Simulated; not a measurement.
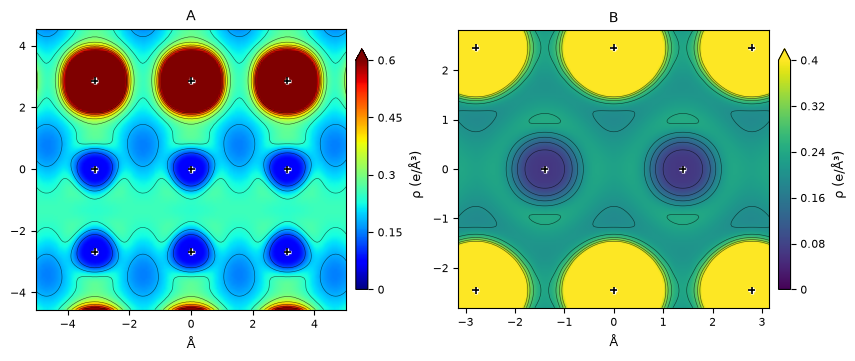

The valence charge density (pseudo) of 2 systems, each on a plane through atoms (crosses mark nuclei in the plane).

All numbers below come from DFT PBEsol, scalar-relativistic, plane waves, PAW.

System 1: Al2Ru, the (100) plane of the conventional cell. Space group I4/mmm; a cell that goes back to a database of computed crystals (as listed there, or changed since), not necessarily the ambient phase; computed without spin polarisation.

System 2: TiAl, the (101̄) plane of the conventional cell. Space group P4/mmm; computed without spin polarisation.

```yaml
crystal:
  lattice:
    - [2.79516, 0.00000, 0.00000]
    - [0.00000, 2.79516, 0.00000]
    - [0.00000, 0.00000, 4.03874]
  atoms:
    - { symbol: Ti, position: [0.00000, 0.00000, 0.00000] }
    - { symbol: Al, position: [0.50000, 0.50000, 0.50000] }
```

Match each panel to its system.

Panel A is system 1, Al2Ru: the plane holds Al and Ru. Al–Al (2.67 Å): ρ at the midpoint is about 0.24 e/Å³. Panel B is system 2, TiAl: the plane holds Ti and Al. Al–Al (2.80 Å): the density is about 0.23 e/Å³ at the midpoint.

Wall time of the runs: PBEsol single point (2 atoms), 4.5 s on one thread of Intel Xeon Platinum 8259CL (Skylake/Cascade Lake); PBEsol cell relaxation (3 atoms), 91 s on one thread of AMD EPYC 7R43 (Zen 3). This isn't a like-for-like benchmark. The hosts were shared with other jobs. The program was a development build.
